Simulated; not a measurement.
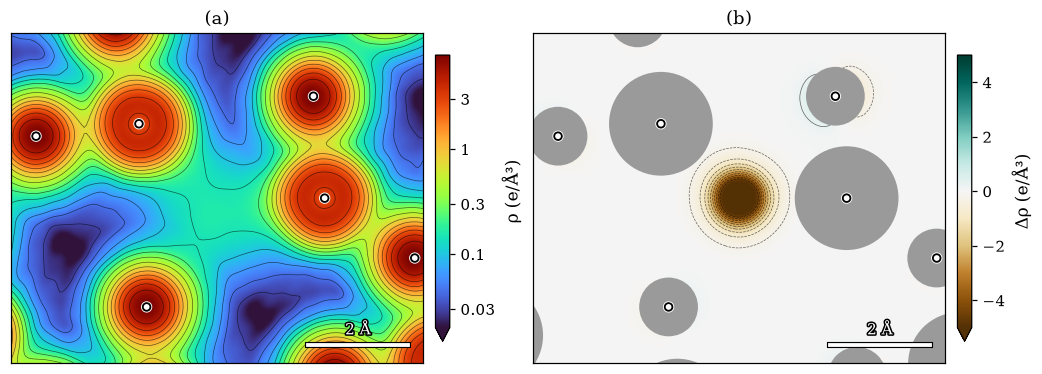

A point defect in ZrO2, in a 48-site supercell (relaxed): (a) valence pseudo-density and (b) its difference from the perfect crystal, on a plane through the defect site (centre) and two of its neighbours; periodic copies of the defect may show near the edges. Circles mark nuclei; grey discs cover the cores in (b).

Host space group Pnma; k mesh 2×2×1, Gaussian smearing of 0.05 eV; spin-polarised. The host cell comes from a database of computed structures, not from a measurement. Periodic copies of the defect are only 6.9 Å apart, so its states may overlap. The defect started at one place with small seeded moments; other sites and spin states weren't tried.

Method: DFT PBE, scalar-relativistic, plane waves, PAW.

### Which defect is it: interstitial H, an oxygen vacancy or a zirconium vacancy?

An oxygen vacancy: the site holds no atom, and the density that its bonds or shells gave is missing. Counted by group (filled d shells left out), the cell holds 6 valence electrons fewer than the perfect one, and no moment.

Run times: 2 min (neutral defect) and 5.8 s (perfect supercell), on 4 threads of Intel(R) Xeon(R) Platinum 8488C (Sapphire Rapids), on a shared host.
